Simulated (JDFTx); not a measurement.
# NbAs: geometry relaxation (part 1 of 3)

The run: geometry relaxation of NbAs (I4₁md, 4 atoms in the cell). Method and program: Kohn-Sham DFT of a periodic cell, PBE, PseudoDojo-SR-PBE-0.5-stringent, no spin polarisation (JDFTx 1.7.0 (patched build)).

The structure derives from an entry of the Crystallography Open Database.

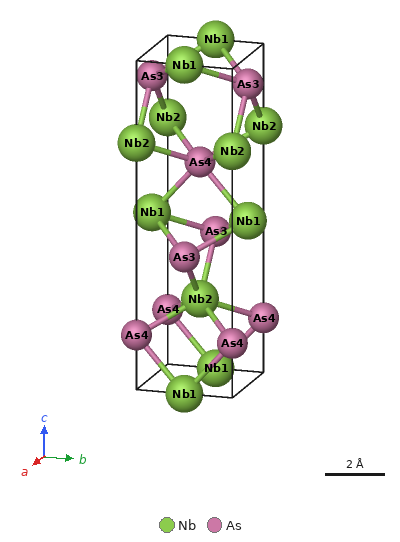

Fig. 1: The structure as given in the input (ball-and-stick view of the cell 2 times as large as that of the calculation, set on its symmetry axes, seen slightly off an axis; atoms are numbered from 1 in the order of the input). An atom can appear more than once, as a periodic image.

**Input**
```
lattice \
   -3.2613838322     3.2613838322     3.2613838322 \
    3.2613838322    -3.2613838322     3.2613838322 \
   11.0360005678    11.0360005678   -11.0360005678
coords-type Cartesian
ion Nb     0.0000000000     3.2613838322     0.0000000000 1
ion Nb     0.0000000000     0.0000000000    16.5540008517 1
ion As     0.0000000000     3.2613838322     9.1819524724 1
ion As     0.0000000000     0.0000000000     3.6639521885 1

ion-species pseudo/Nb.upf
ion-species pseudo/As.upf
elec-cutoff 52 416
elec-ex-corr gga-PBE
kpoint-folding 3 3 3
elec-smearing Fermi 0.0018374661
elec-n-bands 46
electronic-SCF nIterations 100 energyDiffThreshold 1e-09
electronic-minimize nIterations 30 energyDiffThreshold 1e-7
forces-output-coords Cartesian
lattice-minimize nIterations 40 energyDiffThreshold 1e-6

dump-name run.$VAR
dump End Ecomponents EigStats BandEigs Kpoints Forces Stress
```

Machine: 1 thread of Intel Xeon (Granite Rapids), 32 GiB of memory available, shared host.

Launched with:
```bash
jdftx -c 1 -i NbAs.in -o NbAs.out
```

**Output**
```
*************** JDFTx 1.7.0 (patched build) ***************

Input parsed successfully to the following command list (including defaults):
[... the input with its defaults ...]

---------- Setting up symmetries ----------

Non-trivial transmission matrix:
[   1   0   0  ]
[   0   1   0  ]
[   1   1   1  ]
with reduced lattice vectors:
[      0.000000      6.522768      3.261384  ]
[      6.522768      0.000000      3.261384  ]
[      0.000000      0.000000    -11.036001  ]

Found 16 point-group symmetries of the bravais lattice
Found 8 space-group symmetries with basis
Applied RMS atom displacement 9.82038e-16 bohrs to make symmetries exact.

---------- Initializing the Grid ----------
R =
[     -3.26138      3.26138      3.26138  ]
[      3.26138     -3.26138      3.26138  ]
[       11.036       11.036      -11.036  ]
unit cell volume = 469.543
G =
[ 4.03411e-17    0.96327   0.284668  ]
[    0.96327 4.03411e-17   0.284668  ]
[    0.96327    0.96327 7.16223e-19  ]
Minimum fftbox size, Smin = [  112  112  112  ]
Chosen fftbox size, S = [  112  112  112  ]

---------- Initializing tighter grid for wavefunction operations ----------
R =
[     -3.26138      3.26138      3.26138  ]
[      3.26138     -3.26138      3.26138  ]
[       11.036       11.036      -11.036  ]
unit cell volume = 469.543
G =
[ 4.03411e-17    0.96327   0.284668  ]
[    0.96327 4.03411e-17   0.284668  ]
[    0.96327    0.96327 7.16223e-19  ]
Minimum fftbox size, Smin = [  80  80  80  ]
Chosen fftbox size, S = [  80  80  80  ]

---------- Exchange Correlation functional ----------
Initalized PBE GGA exchange.
Initalized PBE GGA correlation.

---------- Setting up pseudopotentials ----------
Width of ionic core gaussian charges (only for fluid interactions / plotting) set to 0

Reading pseudopotential file 'pseudo/Nb.upf':
  'Nb' pseudopotential, 'PBE' functional
  Generated using ONCVPSP code by D. R. Hamann
  13 valence electrons, 4 orbitals, 6 projectors, 1001 radial grid points, with lMax = 2
    4S    l: 0   occupation:  2.0   eigenvalue: -2.145937
    4P    l: 1   occupation:  6.0   eigenvalue: -1.268628
    4D    l: 2   occupation:  4.0   eigenvalue: -0.111731
    5S    l: 0   occupation:  1.0   eigenvalue: -0.146340
  Core radius for overlap checks: 1.37 bohrs.

Reading pseudopotential file 'pseudo/As.upf':
  'As' pseudopotential, 'PBE' functional
  Generated using ONCVPSP code by D. R. Hamann
  23 valence electrons, 5 orbitals, 6 projectors, 1001 radial grid points, with lMax = 2
    3S    l: 0   occupation:  2.0   eigenvalue: -6.993603
    3P    l: 1   occupation:  6.0   eigenvalue: -4.912558
    3D    l: 2   occupation: 10.0   eigenvalue: -1.493697
    4S    l: 0   occupation:  2.0   eigenvalue: -0.532653
    4P    l: 1   occupation:  3.0   eigenvalue: -0.190913
  Core radius for overlap checks: 1.55 bohrs.

Initialized 2 species with 4 total atoms.

Folded 1 k-points by 3x3x3 to 27 k-points.

---------- Setting up k-points, bands, fillings ----------
Adding inversion symmetry to k-mesh for non-inversion-symmetric unit cell.
Reduced to 6 k-points under symmetry.
Computing the number of bands and number of electrons
Calculating initial fillings.
nElectrons:  72.000000   nBands: 46   nStates: 6

----- Setting up reduced wavefunction bases (one per k-point) -----
average nbasis = 8406.185 , ideal nbasis = 8409.585

---------- Setting up ewald sum ----------
Optimum gaussian width for ewald sums = 2.603280 bohr.
Real space sum over 1815 unit cells with max indices [  5  5  7  ]
Reciprocal space sum over 4913 terms with max indices [  8  8  8  ]

---------- Allocating electronic variables ----------
Initializing wave functions:  linear combination of atomic orbitals
Nb pseudo-atom occupations:   s ( 2 2 )  p ( 6 )  d ( 3 )
As pseudo-atom occupations:   s ( 2 2 )  p ( 6 3 )  d ( 10 )
	FillingsUpdate:  mu: +0.703778690  nElectrons: 72.000000
LCAOMinimize: Iter:   0  F: -720.1082522346141559  |grad|_K:  6.267e-03  alpha:  1.000e+00
	FillingsUpdate:  mu: +0.637653016  nElectrons: 72.000000
LCAOMinimize: Iter:   1  F: -720.1688355815977047  |grad|_K:  1.430e-03  alpha:  4.029e-01  linmin:  2.093e-01  cgtest: -1.191e+00
LCAOMinimize: 	Bad step direction: g.d > 0.
[... 10 lines of inner loops ...]
LCAOMinimize: Iter:   5  F: -720.1735913774949722  |grad|_K:  3.220e-06  alpha:  3.714e-01  linmin:  2.690e-04  cgtest: -1.457e-03
	FillingsUpdate:  mu: +0.650325727  nElectrons: 72.000000
LCAOMinimize: Iter:   6  F: -720.1735914251515851  |grad|_K:  3.224e-07  alpha:  6.935e-01  linmin: -1.768e-03  cgtest:  9.285e-03
LCAOMinimize: Converged (|Delta F|<1.000000e-06 for 2 iters).

--------- Lattice Minimization ---------

-------- Electronic minimization -----------
Will mix electronic density at each iteration.
	FillingsUpdate:  mu: +0.650325727  nElectrons: 72.000000
	FillingsUpdate:  mu: +0.639315654  nElectrons: 72.000000
SCF: Cycle:  0   F: -720.296832707685667   dF: -1.232e-01   |Residual|: 8.025e-02   |deigs|: 2.651e-02
	FillingsUpdate:  mu: +0.633058034  nElectrons: 72.000000
SCF: Cycle:  1   F: -720.301882621971686   dF: -5.050e-03   |Residual|: 4.044e-02   |deigs|: 9.917e-03
	FillingsUpdate:  mu: +0.630883407  nElectrons: 72.000000
SCF: Cycle:  2   F: -720.302422957024419   dF: -5.403e-04   |Residual|: 1.245e-02   |deigs|: 7.833e-03
	FillingsUpdate:  mu: +0.630904812  nElectrons: 72.000000
SCF: Cycle:  3   F: -720.302439927879391   dF: -1.697e-05   |Residual|: 3.926e-03   |deigs|: 3.488e-04
	FillingsUpdate:  mu: +0.630876701  nElectrons: 72.000000
SCF: Cycle:  4   F: -720.302442843187009   dF: -2.915e-06   |Residual|: 9.992e-04   |deigs|: 3.123e-04
	FillingsUpdate:  mu: +0.630897107  nElectrons: 72.000000
SCF: Cycle:  5   F: -720.302443241879246   dF: -3.987e-07   |Residual|: 3.611e-04   |deigs|: 1.360e-04
	FillingsUpdate:  mu: +0.630897716  nElectrons: 72.000000
SCF: Cycle:  6   F: -720.302443341989829   dF: -1.001e-07   |Residual|: 1.722e-04   |deigs|: 5.759e-05
	FillingsUpdate:  mu: +0.630900098  nElectrons: 72.000000
SCF: Cycle:  7   F: -720.302443369791263   dF: -2.780e-08   |Residual|: 6.390e-05   |deigs|: 3.635e-05
	FillingsUpdate:  mu: +0.630900016  nElectrons: 72.000000
SCF: Cycle:  8   F: -720.302443378321755   dF: -8.530e-09   |Residual|: 3.645e-05   |deigs|: 9.818e-06
	FillingsUpdate:  mu: +0.630898796  nElectrons: 72.000000
SCF: Cycle:  9   F: -720.302443380142904   dF: -1.821e-09   |Residual|: 8.725e-06   |deigs|: 1.056e-05
	FillingsUpdate:  mu: +0.630898622  nElectrons: 72.000000
SCF: Cycle: 10   F: -720.302443380621526   dF: -4.786e-10   |Residual|: 9.580e-06   |deigs|: 2.537e-06
	FillingsUpdate:  mu: +0.630898782  nElectrons: 72.000000
SCF: Cycle: 11   F: -720.302443380804903   dF: -1.834e-10   |Residual|: 2.475e-06   |deigs|: 5.958e-06
SCF: Converged (|Delta E|<1.000000e-09 for 2 iters).

Setting wave functions to eigenvectors of Hamiltonian
# Lattice vectors:
R =
[     -3.26138      3.26138      3.26138  ]
[      3.26138     -3.26138      3.26138  ]
[       11.036       11.036      -11.036  ]
unit cell volume = 469.543

# Strain tensor in Cartesian coordinates:
[            0            0            0  ]
[            0            0            0  ]
[            0            0            0  ]

# Stress tensor in Cartesian coordinates [Eh/a0^3]:
[ -0.000125559            0            0  ]
[            0 -0.000125559            0  ]
[            0            0 -0.000186561  ]

# Ionic positions in cartesian coordinates:
ion Nb   0.000000000000000   3.261383832199999  -0.000000000000000 1
ion Nb   0.000000000000000  -0.000000000000001  16.554000851700000 1
ion As   0.000000000000000   3.261383832199999   9.181952472399999 1
ion As  -0.000000000000000  -0.000000000000000   3.663952188500000 1

# Forces in Cartesian coordinates:
force Nb   0.000000000000000   0.000000000000000  -0.005900686350150 1
force Nb  -0.000000000000000  -0.000000000000000  -0.005900686350150 1
force As   0.000000000000000  -0.000000000000000   0.005936738788625 1
force As   0.000000000000000  -0.000000000000000   0.005936738788625 1

# Energy components:
   Eewald =     -392.8021373198367314
       EH =      255.2019919937460486
     Eloc =     -685.6588526936222934
      Enl =     -139.4863987697582104
      Exc =      -81.5823359187445334
 Exc_core =       14.8728382124609890
       KE =      309.1527744278785690
-------------------------------------
     Etot =     -720.3021200678763307
       TS =        0.0003233129285451
-------------------------------------
        F =     -720.3024433808049025

LatticeMinimize: Iter:   0  F: -720.302443380804903  |grad|_K:  1.955e-02

#--- Lowdin population analysis ---
# oxidation-state Nb +0.126 +0.126
# oxidation-state As -0.031 -0.031

-------- Electronic minimization -----------
Will mix electronic density at each iteration.
	FillingsUpdate:  mu: +0.630898782  nElectrons: 72.000000
	FillingsUpdate:  mu: +0.628238048  nElectrons: 72.000000
SCF: Cycle:  0   F: -720.302785236205409   dF: -6.867e-05   |Residual|: 1.434e-03   |deigs|: 1.878e-05
	FillingsUpdate:  mu: +0.628314335  nElectrons: 72.000000
SCF: Cycle:  1   F: -720.302788110595088   dF: -2.874e-06   |Residual|: 5.464e-04   |deigs|: 9.837e-05
	FillingsUpdate:  mu: +0.628317127  nElectrons: 72.000000
SCF: Cycle:  2   F: -720.302788525479627   dF: -4.149e-07   |Residual|: 1.578e-04   |deigs|: 4.115e-05
	FillingsUpdate:  mu: +0.628313078  nElectrons: 72.000000
SCF: Cycle:  3   F: -720.302788566375511   dF: -4.090e-08   |Residual|: 6.310e-05   |deigs|: 4.366e-06
	FillingsUpdate:  mu: +0.628311435  nElectrons: 72.000000
SCF: Cycle:  4   F: -720.302788576311627   dF: -9.936e-09   |Residual|: 1.634e-05   |deigs|: 2.307e-06
	FillingsUpdate:  mu: +0.628311051  nElectrons: 72.000000
SCF: Cycle:  5   F: -720.302788579395269   dF: -3.084e-09   |Residual|: 7.940e-06   |deigs|: 2.170e-06
	FillingsUpdate:  mu: +0.628310270  nElectrons: 72.000000
SCF: Cycle:  6   F: -720.302788580348761   dF: -9.535e-10   |Residual|: 3.147e-06   |deigs|: 1.010e-06
	FillingsUpdate:  mu: +0.628310319  nElectrons: 72.000000
SCF: Cycle:  7   F: -720.302788580684592   dF: -3.358e-10   |Residual|: 1.574e-06   |deigs|: 2.339e-07
SCF: Converged (|Delta E|<1.000000e-09 for 2 iters).

Setting wave functions to eigenvectors of Hamiltonian
# Lattice vectors:
R =
[     -3.26457      3.26457      3.26457  ]
[      3.26457     -3.26457      3.26457  ]
[       11.052       11.052      -11.052  ]
unit cell volume = 471.142

# Strain tensor in Cartesian coordinates:
[  0.000975904            0            0  ]
[            0  0.000975904            0  ]
[            0            0   0.00145004  ]

# Stress tensor in Cartesian coordinates [Eh/a0^3]:
[ -0.000107843            0            0  ]
[            0 -0.000107843            0  ]
[            0            0 -0.000156838  ]

# Ionic positions in cartesian coordinates:
ion Nb   0.000000000000000   3.264566629471620  -0.005927294923352 1
ion Nb   0.000000000000000  -0.000000000000000  16.572077475391222 1
ion As   0.000000000000000   3.264566629471620   9.201193940848219 1
ion As  -0.000000000000000  -0.000000000000000   3.675192350743362 1

# Forces in Cartesian coordinates:
force Nb  -0.000000000000000   0.000000000000000  -0.004309468456563 1
force Nb   0.000000000000000   0.000000000000000  -0.004309468456563 1
force As  -0.000000000000000  -0.000000000000000   0.004338229272451 1
force As   0.000000000000000  -0.000000000000000   0.004338229272451 1

# Energy components:
   Eewald =     -392.3649947438693744
       EH =      255.4603884753499585
     Eloc =     -686.3421969528073987
      Enl =     -139.4866603610190054
      Exc =      -81.5756672418781648
 Exc_core =       14.8728378649565141
       KE =      309.1338217185160602
-------------------------------------
     Etot =     -720.3024712407515153
       TS =        0.0003173399330241
-------------------------------------
        F =     -720.3027885806845916

LatticeMinimize: Iter:   1  F: -720.302788580684592  |grad|_K:  1.583e-02  alpha:  1.000e+00  linmin: -2.486e-01

#--- Lowdin population analysis ---
# oxidation-state Nb +0.129 +0.129
# oxidation-state As -0.034 -0.034
```

Cost: the PBE cell relaxation behind this (4 atoms in its input) took 8.6 min on one thread of Intel Xeon 6975P-C (Granite Rapids). The machine was shared with other jobs, which can slow a run.
